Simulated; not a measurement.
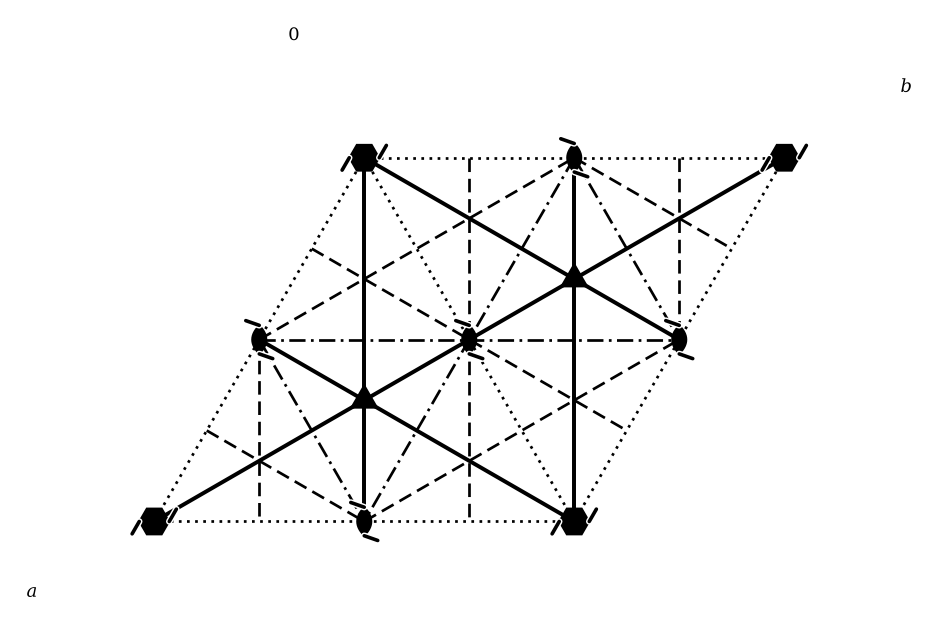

Symmetry elements of a space group, projected down c, computed from the operations of a computed or model structure of composition AlP.

Symbols follow the International Tables: origin at the upper left, the third axis towards the viewer; heavy, dashed, dotted, dash-dotted and dash-dot-dot lines are mirror, in-plane glide, out-of-plane glide, diagonal (n; with arrows d) and double (e) glide planes seen edge on; arrows at the rim are 2 (full head) and 2₁ (half head) axes in the plane; the corner sign is a plane parallel to the page; fractions are heights. Handed screw axes carry their printed symbol instead of tails.

> Identify the space group.

P6_3mc (No. 186); primitive hexagonal, point group 6mm, 12 general positions a cell.

> List the elements shown.

6₃ axes along c at (0, 0); 3 axes along c at (1/3, 2/3), (2/3, 1/3); 2₁ axes along c at (0, 1/2), (1/2, 0), (1/2, 1/2); mirror planes holding c and [1 2 0] or [2 1 0] or [−1 1 0]; in-plane glide planes holding c and [1 2 0] or [2 1 0] or [−1 1 0]; c glide planes normal to a*, at x = 0; n glide planes normal to a*, at x = 1/2; c glide planes normal to b*, at y = 0; n glide planes normal to b*, at y = 1/2; c glide planes holding c and [1 1 0]; diagonal glide planes holding c and [1 1 0]. Heights repeat every half period; positions are (a, b) fractions, modulo 1.

Run time: a run of the PBEsol cell relaxation behind this (4 atoms in its input) took 9.2 s on 4 threads of Intel Xeon Platinum 8259CL (Skylake/Cascade Lake), with a peak memory of 0.48 GiB. The command was `dft run input.yaml --threads 4 --pin off --max-ram 9216MiB --backend cpu --events-out ev --progress --plain --runs-dir out`. The host was shared, so the time is rough. The program was a development build.
